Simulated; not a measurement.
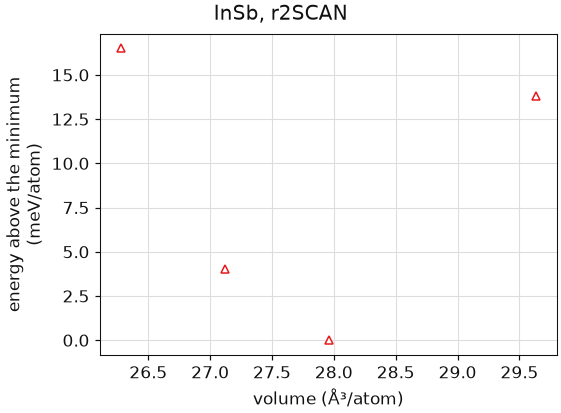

The picture above shows the energy above the minimum against volume for InSb, space group Pmmn (No. 59).

Cell as given: a = 5.949 Å, b = 5.962 Å, c = 3.153 Å, α = 90.00°, β = 90.00°, γ = 90.00°; 4 atoms.

How it was computed, with an electronic-structure code: third-order Birch-Murnaghan fit to density functional energies at scaled volumes of the given relaxed cell, shape and atoms relaxed at each volume (as far as symmetry leaves them free); energies count from the fitted minimum; plane waves with PAW datasets, Γ-centred k mesh. Level: r2SCAN, no spin polarisation.

```json
{"setting": "wave cutoff", "value": "500 eV"}
{"setting": "k mesh", "value": "8×8×14"}
{"setting": "occupations", "value": "Gaussian"}
{"setting": "smearing width", "value": "0.1 eV"}
```

The point at volume 28.795 Å³/atom is left out of the plot. What does the calculation give there?

```tsv
volume (Å³/atom)	energy above the minimum (meV/atom)
28.795	3.6
```

Wall time of the runs with 4 atoms in the input, where recorded: r2SCAN fixed-volume relaxation (4 runs), 95 s to 2 min each; r2SCAN cell relaxation, 2.7 min. They ran on one thread of AMD EPYC 9R45 (Zen 5). This isn't a like-for-like benchmark. The hosts were shared with other jobs. The program was a development build.
